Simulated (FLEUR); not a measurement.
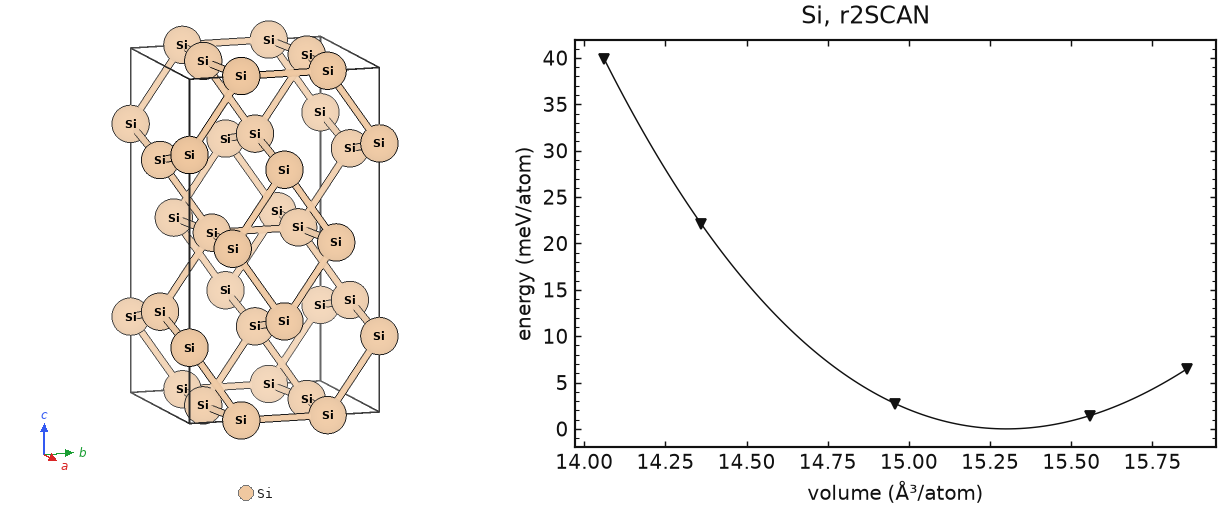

The plot gives the computed energy against volume for Si, space group Fmmm (No. 69). The conventional cell is drawn beside the plot.

Cell as given: a = 5.351 Å, b = 5.237 Å, c = 3.598 Å, α = 71.86°, β = 68.44°, γ = 39.71°; 4 atoms.

Method: all-electron LAPW DFT, no spin polarisation; energies at scaled volumes of the given cell, shape and fractions fixed, counted from the fit's minimum, third-order Birch-Murnaghan fit (FLEUR MaX-R8.1 (later development tree)). Level: r2SCAN.

k mesh 8×8×8; occupations Fermi–Dirac; smearing width 0.05 eV; potentials all electron; program settings basis FLAPW, kmax 4.78 1/bohr.

> What equilibrium volume and bulk modulus follow from the curve?

A third-order Birch–Murnaghan fit gives V0 = 15.30 Å³/atom, B0 = 109 GPa and B′ = 4.4.

Keep in mind: the atomic fractions, and in a volume scan the shape, are frozen while scaling, which makes layered, chain and framework solids too stiff.
